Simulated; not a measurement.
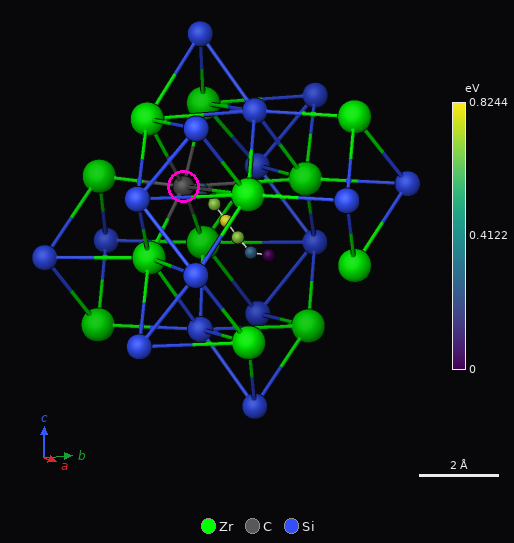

A search for the minimum-energy path of a defect cell of composition Zr$_{12}$Si$_{10}$C (23 atoms in the cell) by the nudged elastic band. Images are numbered from 0 (start) to 6 (end). The start is drawn whole; smaller spheres mark the moving atoms (C) in the later images, joined by lines and coloured by the energy of the image relative to the start. Style: ball-and-stick. Shown: the atoms within 5.0 Å of the middle of the path, slightly off an axis. The moving atom is ringed, with any periodic copies. Bonds to atoms that aren't drawn are left out.

All numbers below come from DFT PBE, scalar-relativistic, plane waves, PAW. Set-up: plane-wave cutoff 420 eV; k-point mesh 3 × 3 × 3; Gaussian smearing 0.1 eV; 5 movable images; climbing image.

What moves, how far, and at what cost in energy?

The C atom travels furthest, 2.87 Å from end to end, along [1 1 −1], on a path that bends up to 0.25 Å away from the straight line. At the highest image its nearest neighbour (Zr) is 2.36 Å away, against 2.34 Å at the start, and the surrounding atoms stand up to 0.09 Å off the mean of their end positions. The two ends have the same energy, and the highest point, image 3, lies 0.82 eV above the start. The band converged in 7 iterations. The largest component of the band force went from 0.57 to 0.034 eV/Å. The climbing image converged on the top of the path. Its curvatures weren't checked.

Limits of the set-up: the periodic images lie only 7.5 Å apart, so the values are limited by the cell's size.

Cost: 8.4 min on 4 threads of Intel(R) Xeon(R) 6975P-C (Granite Rapids), on a shared host, peak memory 4 GiB.
